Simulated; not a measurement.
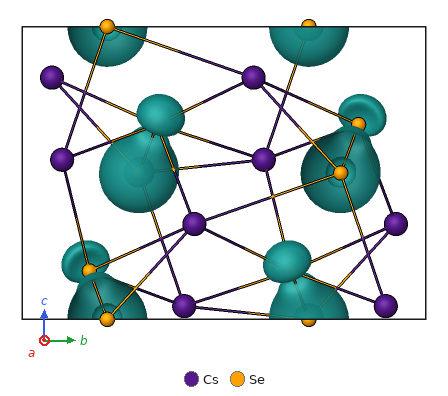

Cs2Se3. Density of the Kohn–Sham states from −4.6 to −2.8 eV about the valence-band maximum (a separate group of bands), scaled to one electron a cell: teal surface at 0.015 1/Å³, in the conventional cell seen along the a axis.

Space group Cmc2_1.

Level of theory: DFT r2SCAN, scalar-relativistic, plane waves, PAW.

In a PAW calculation such maps are meaningful between the atoms, not at the nuclei.

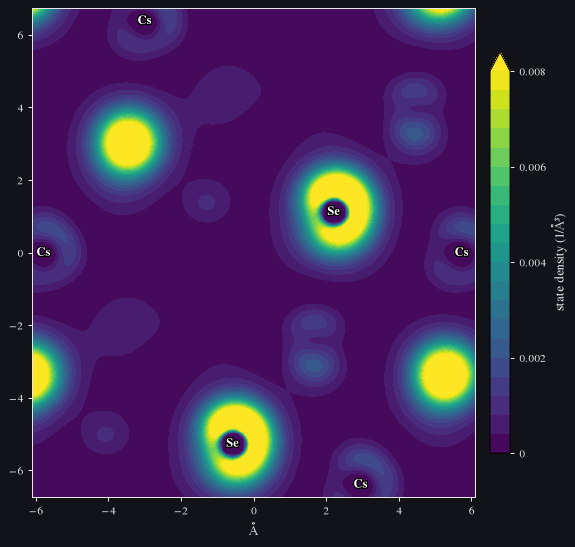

Also shown: a map on the (111) plane of the conventional cell.

### What is the character of these states?

Löwdin projections on the PAW files' atomic orbitals give Se 4p (90 %).
- In space (atomic cells sized by Bader volumes) the density divides as Se about 95 % and Cs little.
- The group holds 12 electrons when full, in the cell of the calculation (10 atoms).

Of two timed runs behind this (inputs of 10 atoms), the shorter needed 39 s of wall time and the longer 94 s, on 2 threads of Arm Neoverse V2. The hosts were shared with other jobs. The program was a development build.
